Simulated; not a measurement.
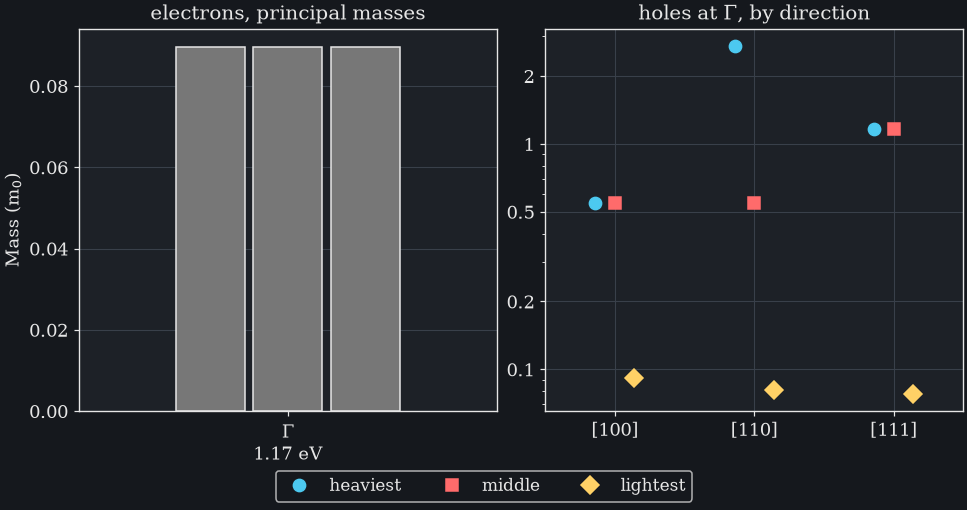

Effective masses at the band extrema of zincblende CdTe, space group F-43m, 2 atoms in the primitive cell, in a cell relaxed beforehand (cubic a = 6.556 Å), in units of the free-electron mass, from finite differences of the levels. Left, the three principal masses of each conduction valley, with its energy above the valence top; right, the masses of the bands that meet at the valence top.

Level of theory: r2SCAN, built-in PAW set, no spin polarisation, no spin-orbit coupling, 6×6×6 k mesh, 500 eV cutoff.

Question: What are the masses of the lowest valley?

Answer: It lies at Γ, 1.17 eV above the valence top, and is isotropic with m* = 0.0896.

Question: How do the hole masses depend on direction?

Answer: Along [100] 0.546, 0.546 and 0.0918; along [110] 2.72, 0.546 and 0.081; along [111] 1.17, 1.17 and 0.0779.

Spin-orbit coupling is left out, which matters for Te. The PAW data sets were made with another functional. LDA, GGA and most meta-GGA functionals understate gaps. Without spin-orbit coupling the bands that meet at the top aren't the heavy and light holes of experiment. An understated gap makes light masses too light.

Time and hardware: a run of the calculation behind this (2 atoms in its input) took 5.7 s (wall time) on one thread of Intel Xeon 6975P-C (Granite Rapids), with a peak memory of 0.49 GiB. Command: `dft run input.yaml --threads 1 --pin off --max-ram 3072MiB --backend cpu --events-out ev --progress --plain --runs-dir out`. The host was shared with other jobs. The program was a development build.
